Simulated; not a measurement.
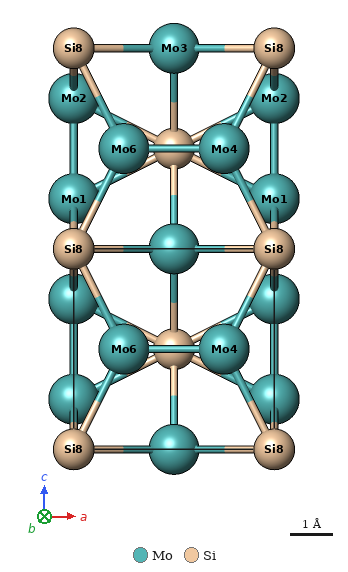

A crystal of SiMo3 (set up in Pm-3n), before the relaxation. Style: ball-and-stick. Shown: the cell of the calculation, repeated 1 × 1 × 2 with one cell outlined, along the b axis.

The run lets cell and atoms move.

All numbers below come from Kohn-Sham DFT of a periodic cell, PBEsol, built-in PAW.

The input:
```yaml
crystal:
  lattice:
    - [4.889, 0.0, 0.0]
    - [0.0, 4.889, 0.0]
    - [0.0, 0.0, 4.889]
  atoms:
    - { symbol: Mo, position: [0.0, 0.5, 0.25] }
    - { symbol: Mo, position: [0.0, 0.5, 0.75] }
    - { symbol: Mo, position: [0.5, 0.25, 0.0] }
    - { symbol: Mo, position: [0.75, 0.0, 0.5] }
    - { symbol: Mo, position: [0.5, 0.75, 0.0] }
    - { symbol: Mo, position: [0.25, 0.0, 0.5] }
    - { symbol: Si, position: [0.5, 0.5, 0.5] }
    - { symbol: Si, position: [0.0, 0.0, 0.0] }
hamiltonian:
  xc: pbesol
  pseudopotentials: { kind: paw }
kpoints:
  mp_grid: { grid: [6, 6, 6] }
scf:
  occupations: { method: fermi_dirac, width: 0.05 }
output:
  forces: true
  stress: true
  eigenvalues: true
relax:
  f_tol: 0.01
  max_steps: 40
  cell: { stress_tol: 0.05 }
```

Run as
```bash
dft run input.yaml --threads 4 --pin off --max-ram 11264MiB --backend cpu --events-out ev --progress --plain --runs-dir out
```

### Predict the outcome.

After 2 accepted moves (4 points after the start) the energy has fallen by 3.4 meV per atom. All forces vanish by symmetry, so only the cell relaxes. Pressure: −4.35 GPa at the start and 0.00 GPa at the end. The line search rejected the trial step at point 1 of the run, counted from 0. At 1 point the geometry stayed and the basis and grid were re-selected for the new cell (energy shift of less than 0.05 meV per atom at most each time). No atom moves by more than 0.005 Å relative to the cell. The drawn cell changes as follows: a = b = c 4.889 → 4.861 Å (−0.6 %); the volume changes by −1.7 %. Near-neighbour distances that change, for instance: Mo1–Mo3 2.994 → 2.977 Å, Mo1–Si7 2.733 → 2.718 Å, Mo1–Mo2 2.445 → 2.431 Å. The space group stays Pm-3n (No. 223). At step 1 the optimiser overshot: the energy rose above the start, and later steps came back.

Cost: the PBEsol cell relaxation behind this (8 atoms in its input) needed 12 s of wall time on 4 threads of AMD EPYC 7R43 (Zen 3), with a peak memory of 0.56 GiB. The host was shared, and the program was a development build.
